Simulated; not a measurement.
A periodic structure is given below.

```yaml
crystal:
  lattice:
    - [3.11664, 0.00000, 0.00000]
    - [-1.55832, 2.69909, 0.00000]
    - [0.00000, 0.00000, 11.86614]
  atoms:
    - { symbol: Mo, position: [0.66667, 0.33333, 0.25000] }
    - { symbol: Mo, position: [0.33333, 0.66667, 0.75000] }
    - { symbol: S, position: [0.33333, 0.66667, 0.38172] }
    - { symbol: S, position: [0.66667, 0.33333, 0.88172] }
    - { symbol: S, position: [0.33333, 0.66667, 0.11828] }
    - { symbol: S, position: [0.66667, 0.33333, 0.61828] }
```

What crystal do these data define?

Answer. The structure is one of MoS$_{2}$. Space group P6_3/mmc (No. 194), lattice primitive hexagonal. It belongs to the family called 2H molybdenite (MoS₂) type. Atoms per cell: 6 (2 Mo, 4 S). The polyhedra are MoS6 trigonal prisms; they share edges. Each Mo atom is coordinated by six S in a trigonal prismatic arrangement at 2.38 Å. The neighbours of S are three Mo in a trigonal pyramidal arrangement at 2.38 Å. Some metal-metal contacts may not be counted. The contacts within bonding distance build MoS2 layers parallel to (001).

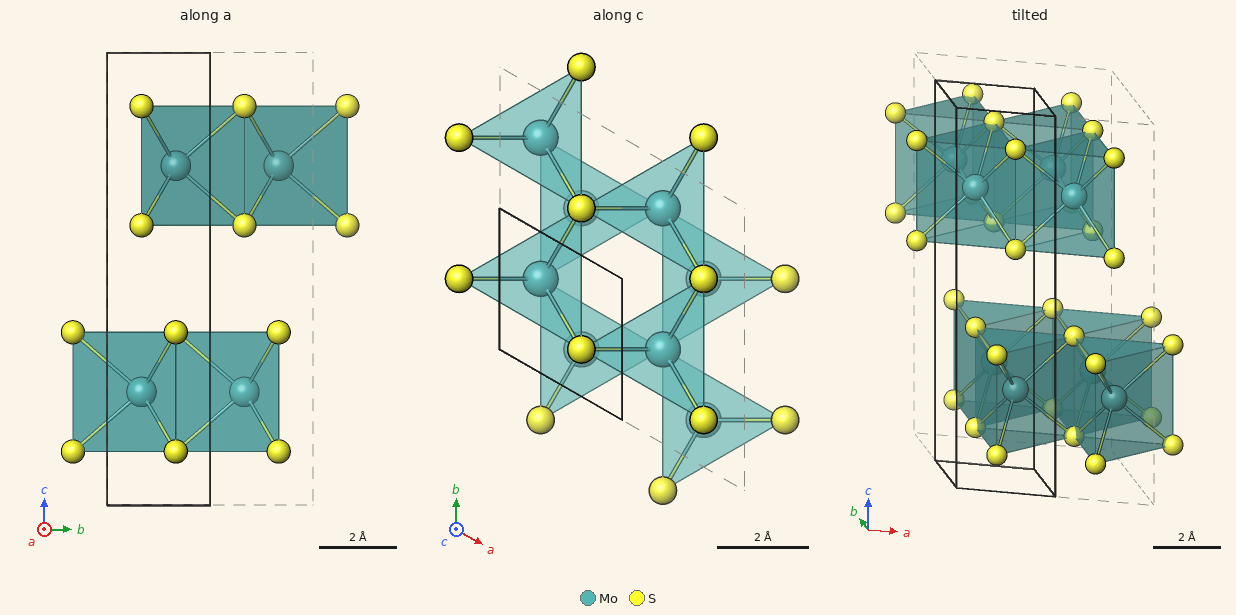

View along the a axis, along the c axis and slightly off an axis, drawn as a polyhedral model. The structure is repeated 2×2×1 times; solid lines mark one conventional unit cell. Some neighbours outside the box are added.

Starting structure: a structure listed in the Materials Project. Earlier steps of the study may have refined or changed the cell and positions. It went into a calculation with the program.

Time and hardware: the run behind this (6 atoms in its input, 2 SCF iterations) took 8.6 s of wall time on one thread of Intel Xeon 6975P-C (Granite Rapids), with a peak memory of 0.45 GiB. The command was `dft run input.yaml --threads 1 --pin off --max-ram 2560MiB --backend cpu --events-out ev --progress --plain --runs-dir out`. The host was shared, and the program was a development build.
